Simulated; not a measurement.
```xyz
8
Lattice="5.6676 0.0000 0.0000 0.0000 0.0000 -5.6676 0.0000 5.6676 0.0000" Properties=species:S:1:pos:R:3 pbc="T T T"
Se    4.2507    1.4169   -4.2507
Se    1.4169    4.2507   -4.2507
Se    1.4169    1.4169   -1.4169
Se    4.2507    4.2507   -1.4169
Zn    2.8338    0.0000   -2.8338
Zn    0.0000    2.8338   -2.8338
Zn    0.0000    0.0000    0.0000
Zn    2.8338    2.8338    0.0000
```

Space group F-43m; computed pressure about 2 GPa in this cell.

Method: Kohn-Sham DFT of a periodic cell, PBE, built-in PAW.

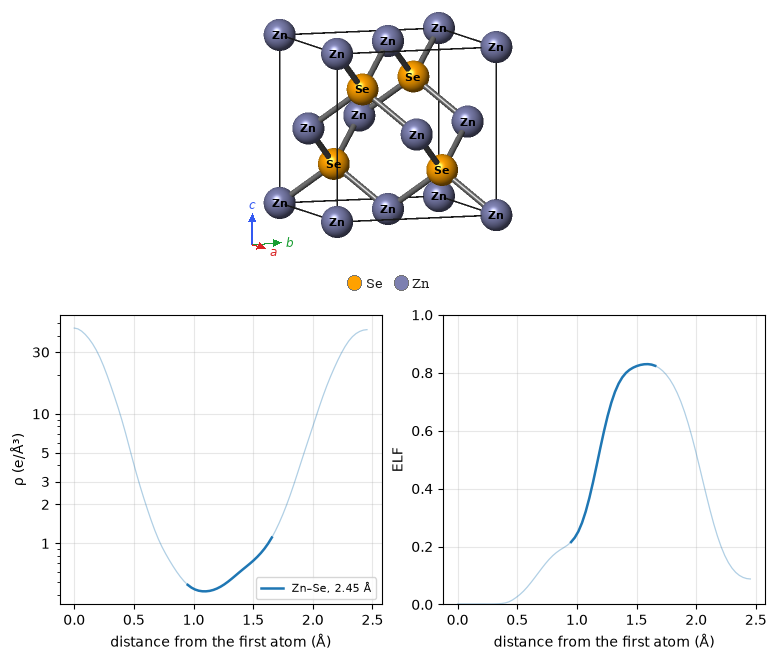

ZnSe. Valence pseudo-density and ELF along straight lines between neighbouring atoms. Thin, pale parts lie inside the atomic spheres. The structure is drawn too.

Core electrons are frozen (PAW), and the valence fields are smoothed inside the atomic spheres.

Question: What can be read from the curves?

Answer: Zn–Se (2.45 Å): ρ is about 0.46 e/Å³ halfway; the ELF is about 0.60 at the midpoint.

Run time: the PBE single point behind this (2 atoms in its input) took 2.3 s (wall time) on 2 threads of Intel Xeon at 2.7 GHz, with a peak memory of 0.36 GiB. The host was shared, and the program was a development build.
